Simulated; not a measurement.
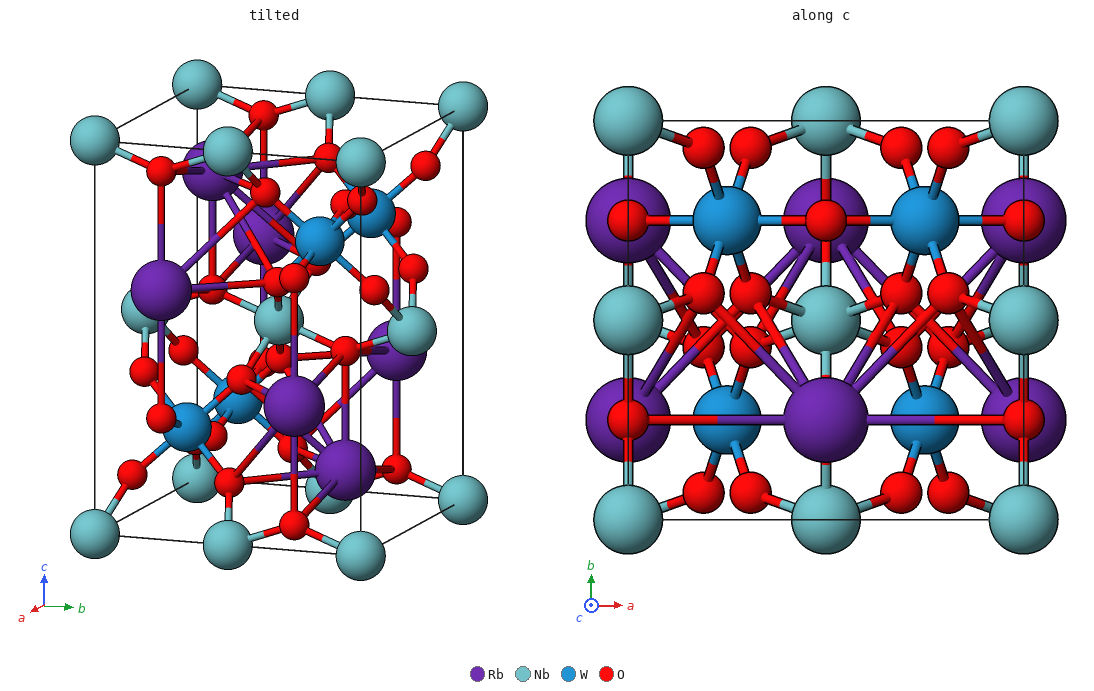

Shown here is a ball-and-stick view of the crystal, taken slightly off an axis and along the c axis. The outline marks the conventional unit cell.

RbNbWO6, space group Imma (No. 74), a = 7.293 Å, b = 7.354 Å, c = 10.388 Å, α = 90.00°, β = 90.00°, γ = 90.00°. The structure was taken from a structure listed in the Materials Project. Earlier steps of the study, as a rule a relaxation of our own, may have changed the cell and positions, so they can lie some per cent off the listed ones. It went into a calculation with the program.

This one geometry was computed with an electronic-structure code (DFT, plane waves, PAW) at five levels of theory: PBE with spin-orbit coupling, PBE, r2SCAN, HSE06 and PBE0. It was relaxed beforehand with r2SCAN.

### Which level gives the highest pressure at this volume, and what does that say about its equilibrium volume?

Highest: PBE with spin-orbit coupling (3.9 GPa) and PBE (4.0 GPa), which points to the largest equilibrium volume. Lowest, with the smallest volume: HSE06 (-2.0 GPa) and PBE0 (-2.0 GPa). Levels within 0.5 GPa of each other can't be told apart.

### How does the band gap change with the level of theory?

PBE with spin-orbit coupling: a gap of 2.72 eV, indirect; PBE: a gap of 2.84 eV, indirect; r2SCAN: a gap of 3.14 eV, indirect; HSE06: a gap of 4.09 eV, indirect; PBE0: a gap of 4.84 eV, indirect.

### Collect the results in a table.

| level | cutoff (eV) | k-mesh of the run's cell | gap (eV) | pressure (GPa) |
| --- | --- | --- | --- | --- |
| PBE with spin-orbit coupling | 420 | 6×6×6 | 2.72 | 3.9 |
| PBE | 420 | 6×6×6 | 2.84 | 4.0 |
| r2SCAN | 500 | 6×6×6 | 3.14 | 0.0 |
| HSE06 | 420 | 4×4×4 | 4.09 | -2.0 |
| PBE0 | 420 | 4×4×4 | 4.84 | -2.0 |

Gaps are taken on the k-mesh, the band path or extra points of each run.

Time and hardware: 5 timed runs behind this (inputs of 18 atoms) took 11 s to 2.5 min of wall time each (median 12 s), on one NVIDIA H100 GPU, with 4 threads of AMD EPYC 7R13 (Zen 3). Among them: PBE band structure, 11 s; r2SCAN single point, 12 s; PBE0 single point, 2.1 min; HSE06 single point, 2.5 min. This isn't a like-for-like benchmark. The hosts were shared, and the program was a development build.
